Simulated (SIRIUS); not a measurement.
**ZrN: 7 runs along one coordinate**

System: ZrN (Fm-3m, 2 atoms in the cell).
Method: Kohn-Sham DFT of a periodic cell, PBEsol, dojo-sr-pbesol-0.4.1-standard, no spin polarisation (SIRIUS 7.10.0).

The 7 runs differ only in the geometry, by an even scaling of the cell at fixed fractional positions. The structure derives from an entry of the Crystallography Open Database.

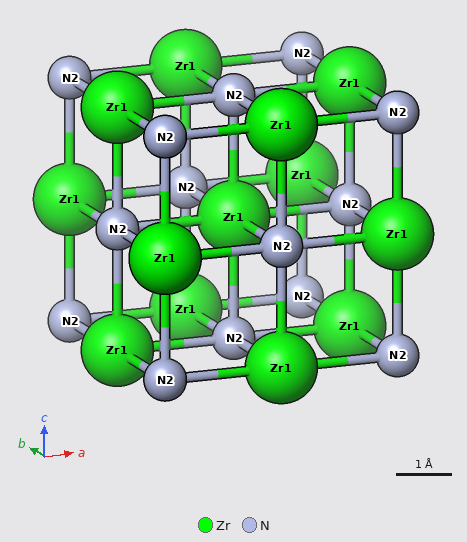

Figure 1. The structure of run 4 (ball-and-stick view of the cell 4 times as large as that of the calculation, set on its symmetry axes, seen slightly off an axis; atoms are numbered from 1 in the order of the input).

**Input of run 4**
```
{
  "control": {
    "processing_unit": "cpu",
    "verbosity": 2,
    "num_bands_to_print": 16,
    "print_forces": true,
    "print_stress": true
  },
  "parameters": {
    "electronic_structure_method": "pseudopotential",
    "xc_functionals": ["XC_GGA_X_PBE_SOL", "XC_GGA_C_PBE_SOL"],
    "gk_cutoff": 9.2,
    "pw_cutoff": 18.4,
    "ngridk": [10, 10, 10],
    "shiftk": [0, 0, 0],
    "smearing": "fermi_dirac",
    "smearing_width": 0.0018374661,
    "num_bands": 16,
    "num_mag_dims": 0,
    "num_dft_iter": 100,
    "energy_tol": 1e-08,
    "density_tol": 1e-06
  },
  "iterative_solver": {
    "type": "davidson",
    "min_tolerance": 1e-09,
    "tolerance_scale": [0.1, 0.25]
  },
  "mixer": {
    "type": "anderson",
    "beta": 0.7,
    "max_history": 8
  },
  "settings": {
    "tol_ne": 1e-10,
    "pseudo_grid_cutoff": 6.5
  },
  "unit_cell": {
    "lattice_vectors": [
      [0.0, 4.346370086639, 4.346370086639],
      [4.346370086639, 0.0, 4.346370086639],
      [4.346370086639, 4.346370086639, 0.0]
    ],
    "atom_coordinate_units": "lattice",
    "atom_types": ["Zr", "N"],
    "atom_files": {
      "N": "N.json",
      "Zr": "Zr.json"
    },
    "atoms": {
      "Zr": [
        [0.5, 0.5, 0.5]
      ],
      "N": [
        [0.0, 0.0, 0.0]
      ]
    }
  }
}
```

Command:
```bash
upf_to_json N.upf
upf_to_json Zr.upf
OMP_NUM_THREADS=1 sirius.scf --input=sirius.json --output=out.json --task=0
```

Run 2 has the same physical settings and fractional positions; its lattice vectors (Å) are:
```
   0.000000    2.268915    2.268915
   2.268915    0.000000    2.268915
   2.268915    2.268915    0.000000
```

**Results, with one run withheld**

```tsv
run	volume per atom (Å³)	free energy per atom, from the lowest run given (meV)	pressure (GPa)
1	11.437	9.17	9.08
2	11.680	?	?
3	11.924	0.00	−2.64
4	12.167	7.83	−7.60
5	12.410	22.81	−12.06
6	12.654	44.18	−16.04
7	12.897	71.29	−19.61
```

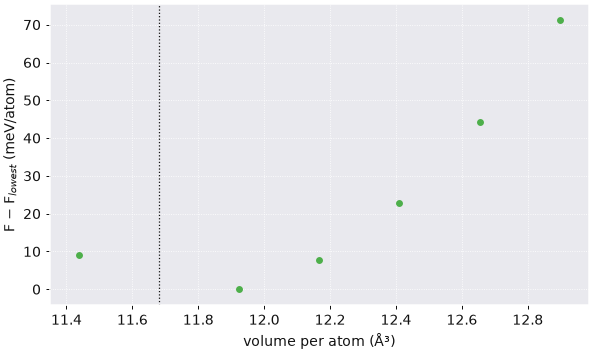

Figure 2. Free energy per atom of the runs given; the dotted line marks run 2.

Fit the runs given and predict run 2.

A cubic polynomial in V^(−2/3) (the Birch–Murnaghan form), fitted to the 6 runs given, misses them by at most 0.03 meV per atom. With x = V^(−2/3) − 0.18836 Å⁻², it reads F = 11.197 − 5375 x + 5.9054e+05 x² + 5.3576e+05 x³ (meV per atom). At run 2 it gives 0.14 meV per atom, and the run itself gives 0.14. The slope of the fit gives a pressure −dF/dV of 2.92 GPa there, and the run prints 2.90 GPa. The fit has its minimum at 11.805 Å³ per atom, where V d²F/dV² gives 268 GPa: the bulk modulus at this level, since symmetry fixes the shape and the positions.

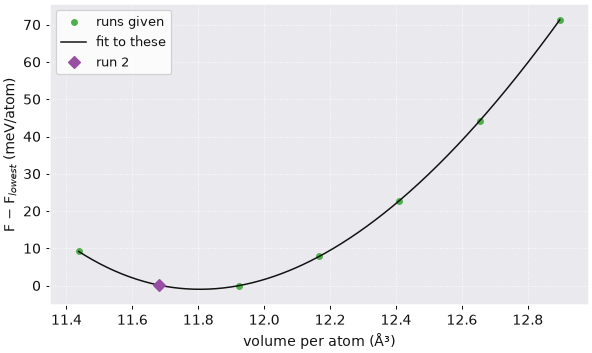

Figure 3. The fit and the withheld run.

**Some lines of the output (run 2)**
```
[...]
[find] Efermi                         :       0.67128831
[find] Total energy                   :     -61.07490759 (Ha),    -122.14981518 (Ry)
[find] Free energy (E-TS)             :     -61.07512852 (Ha),    -122.15025704 (Ry)
[find] Efermi                         :       0.67130353
[find] Total energy                   :     -61.07490776 (Ha),    -122.14981553 (Ry)
[find] Free energy (E-TS)             :     -61.07512859 (Ha),    -122.15025718 (Ry)
[find] Efermi                         :       0.67134795
[find] Total energy                   :     -61.07490776 (Ha),    -122.14981552 (Ry)
[find] Free energy (E-TS)             :     -61.07512859 (Ha),    -122.15025719 (Ry)
[find] Efermi                         :       0.67134364
[find] Total energy                   :     -61.07490777 (Ha),    -122.14981553 (Ry)
[find] Free energy (E-TS)             :     -61.07512860 (Ha),    -122.15025719 (Ry)
[find] Efermi                         :       0.67133841
[find] Efermi                         :       0.67133801
```

Notes: The cell holds an odd number of electrons but the run has no spin polarisation.

Cost: 7 timed runs behind this (PBEsol single point; inputs of 2 atoms) needed 35 to 41 s of wall time each (median 37 s), on one thread of Arm Neoverse V2. The hosts were shared with other jobs.
